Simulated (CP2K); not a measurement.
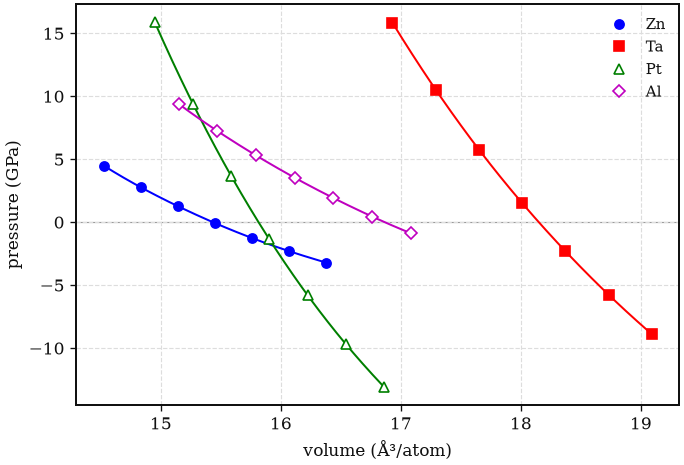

The picture above shows the pressure against volume, with one curve for each element, for Al, Pt, Ta and Zn (all in space group Im-3m (No. 229)).

Method: DFT in Gaussian orbitals with a plane-wave density, no spin polarisation; energies at scaled volumes of the given cell, shape and fractions fixed, counted from the fit's minimum, third-order Birch-Murnaghan fit (CP2K 2026.2). Level: PBE.

occupations Fermi–Dirac; smearing width 0.05 eV; potentials GTH PBE with UZH TZVP basis; density cutoff 6123 eV.

Settings that differ: Zn: k mesh 12×12×12; Ta: k mesh 11×11×11; Pt: k mesh 12×12×12; Al: k mesh 12×12×12.

Question: Order the curves by fitted equilibrium volume, smallest first.

Answer: Zn 15.434, Pt 15.814, Al 16.867, Ta 18.148 Å³/atom.

Question: Order the curves by fitted bulk modulus, smallest first.

Answer: Zn 63.1, Al 71.0, Ta 195.4, Pt 243.0 GPa.

Question: For Zn: read off the course of the pressure.

Answer: It falls from 4.49 GPa at volume 14.52 Å³/atom to −3.21 GPa at 16.38 Å³/atom, and changes sign near 15.43 Å³/atom.

Note: spin-orbit coupling left out, heavy elements (Pt).

Timing: 4 timed runs behind this (PBE equation of state) took 4.3 to 15 min of wall time each, on one thread of various Arm Neoverse and Intel Xeon processors. The hosts were shared with other jobs.
